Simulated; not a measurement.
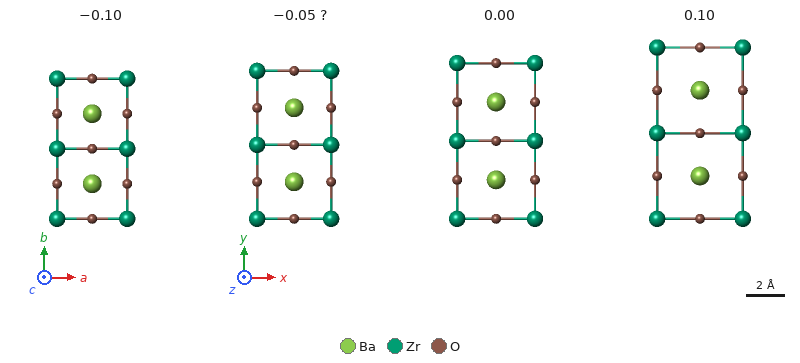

A crystal of BaZrO$_{3}$ (Pm-3m): the cell is strained equally along x and y, with the atoms kept at their fractional coordinates. x, y and z are the Cartesian axes of the input. The picture is a ball-and-stick view of the cell of the calculation, repeated 1 × 2 × 1 with one cell outlined, seen along the c axis.

Computed with DFT PBE, scalar-relativistic, plane waves, PAW. Settings: plane-wave cutoff 420 eV; k-point mesh 6 × 6 × 6; occupations gaussian; smearing width 0.05 eV; no spin polarisation. Energies (free energies at the smearing named) are counted from the cell as listed in its source, which wasn't relaxed.

```
 strain  energy change (meV/atom)
−0.1000                       642
−0.0750                       352
−0.0500                         ?
−0.0250                        50
 0.0000                         0
 0.0250                        −2
 0.0500                        34
 0.0750                        98
 0.0875                       139
 0.1000                       185
```

One row is withheld. What is its energy?

A straight line between the two neighbours gives 201 meV/atom. A cubic through the four nearest rows (−0.1000, −0.0750, −0.0250, 0.0000) gives, with Lagrange weights, (−0.1667)(642) + (0.6667)(352) + (0.6667)(50) + (−0.1667)(0) = 161 meV/atom. The calculation gives 162 meV/atom, so the cubic is 1 meV/atom too low and the straight line 39 meV/atom too high, as the curve bends upwards here.

The whole profile:

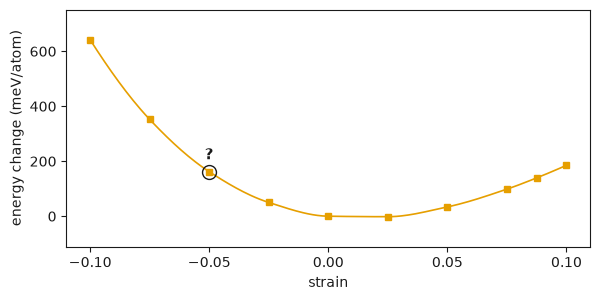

Cost: 10 of the runs behind this (PBE single point; inputs of 5 atoms) took 3.4 to 6.8 s of wall time each (median 4.6 s), on one thread of Arm Neoverse V1. Launch command: `dft run input.yaml --threads 1 --pin off --max-ram 2560MiB --backend cpu --events-out ev --progress --plain --runs-dir out`. The hosts were shared with other jobs. The program was a development build.
